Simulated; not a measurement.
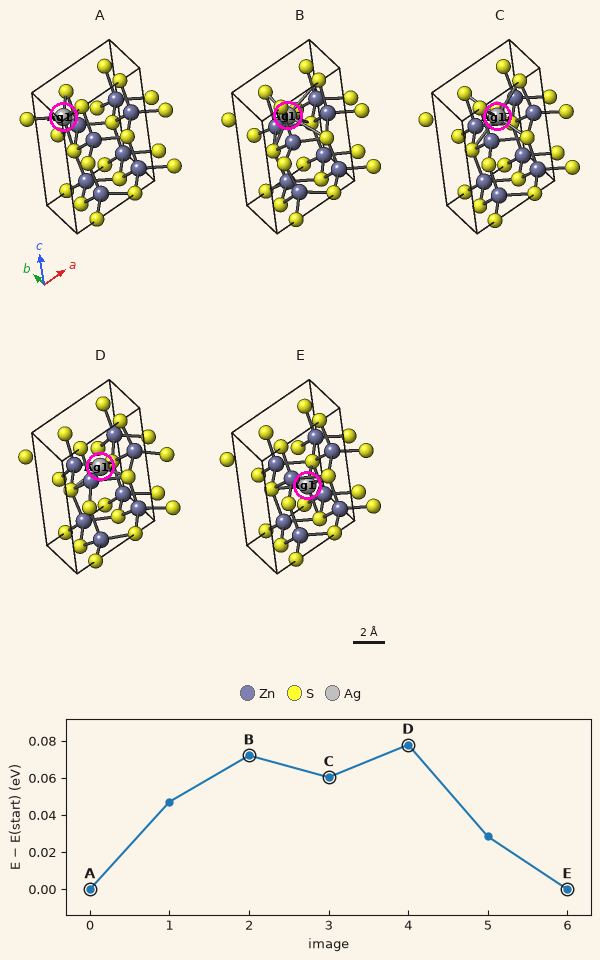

A search for the minimum-energy path of a defect cell of composition Zn8AgS8 (cell charge +1) (17 atoms in the cell) by the nudged elastic band. Images are numbered from 0 (start) to 6 (end). Frames A to E are images 0, 2, 3, 4, 6. The picture is a ball-and-stick view of the reduced simulation cell (origin moved), seen slightly off an axis. The moving atom is ringed, with any periodic copies. Lengths and directions refer to the drawn axes. Bonds to atoms that aren't drawn are left out.

Method: DFT PBE, scalar-relativistic, plane waves, PAW. Set-up: plane-wave cutoff 420 eV; k-point mesh 2 × 2 × 2; Gaussian smearing 0.02 eV; 5 movable images; climbing image.

Describe the mechanism and the energy profile.

The two ends have the same energy, and the highest point, image 4, lies 0.078 eV above the start. The profile has 2 maxima (images 2, 4) with a dip at image 3 (+0.060 eV), so the process runs in steps. The path has more than one stage, and so few images may leave a stage unresolved. The Ag atom travels furthest, 3.65 Å from end to end, along [1 0 −1], on a path that bends up to 1.23 Å away from the straight line. At the highest image its nearest neighbour (S) is 2.46 Å away, against 2.44 Å at the start, and the surrounding atoms stand up to 0.35 Å off the mean of their end positions. The band converged in 13 iterations. The largest component of the band force went from 61 to 0.038 eV/Å. The climbing image converged on the top of the path. Its curvatures weren't checked.

Limits of the set-up: the periodic images lie only 7.7 Å apart, so the values are limited by the cell's size; the cell is charged, on a uniform background, and energies carry no finite-size correction.

The run took 5.4 min on 4 threads of AMD EPYC 7B13 (Zen 3), on a shared host, peak memory 2.1 GiB.
